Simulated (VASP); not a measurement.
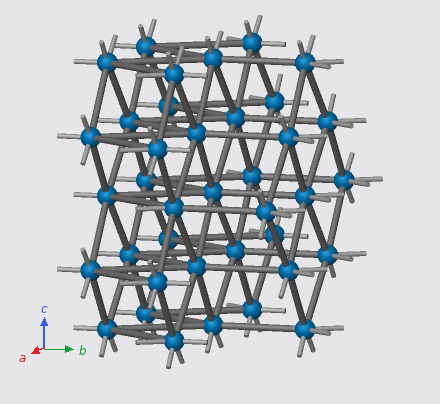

The picture shows a finite piece of the underlying net of a crystal structure, nodes on the atoms' positions. Nodes are coloured by topological kind. Edges to nodes outside the piece are drawn as stubs.

> Describe the net.

A uninodal 7-connected, three-periodic net.

> Give point symbol and coordination sequence.

4^17.6^4, sequence 7, 22, 47, 82, 127, 182.

The net was derived as follows. CsO (space group Cmcm, No. 63). Coordinates: a cell listed in the Materials Project, as set up for an electronic-structure calculation. Bonds are taken as Cs–O below 4.1 Å. Atoms with one bond or none are removed and atoms with two bonds are replaced by edges, until no such atom is left. Cs and O are 7-connected nodes.

The PBE single point behind this (4 atoms in its input) took 4.3 min (wall time) on one MPI rank of Intel Xeon Platinum 8488C (Sapphire Rapids). Launch command: `mpirun -np 1 vasp_std > vasp.out`. The host was shared, so the time is rough.
